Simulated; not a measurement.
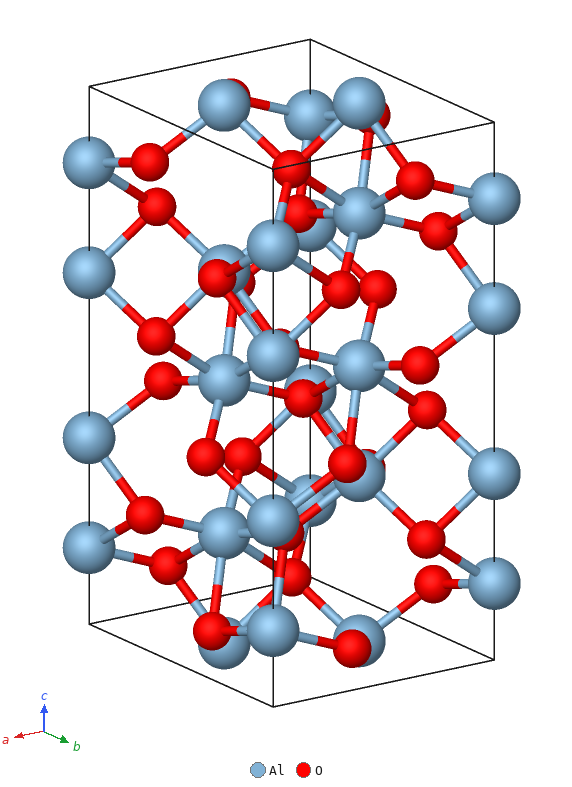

Crystal structure, ball-and-stick style, seen from a general direction. The conventional unit cell is outlined; an atom on or near a face, edge or corner is repeated at each equivalent position.

Caption:

- Chemical formula Al₂O₃.
- It is rhombohedral (trigonal R), space group R-3 (No. 148).
- The cell has 30 atoms, namely 12 Al, 18 O.
- Al bonds to six O in a distorted octahedral arrangement. O is surrounded by four Al.
- The bonds build a three-dimensional framework.

It goes back to a structure as deposited in the Crystallography Open Database. The cell was then strained or its atoms displaced on purpose. An electronic-structure calculation with the program was run on it.

At this level of theory the run's own cell isn't at rest (force components up to 0.7 eV/Å), so its distances can differ from those at equilibrium, the more so the softer the solid.

Run time: a run of the PBE single point behind this (10 atoms in its input) needed 4 s of wall time on 2 threads of Arm Neoverse V2, with a peak memory of 0.39 GiB. The host was shared, so the time is rough. The program was a development build.
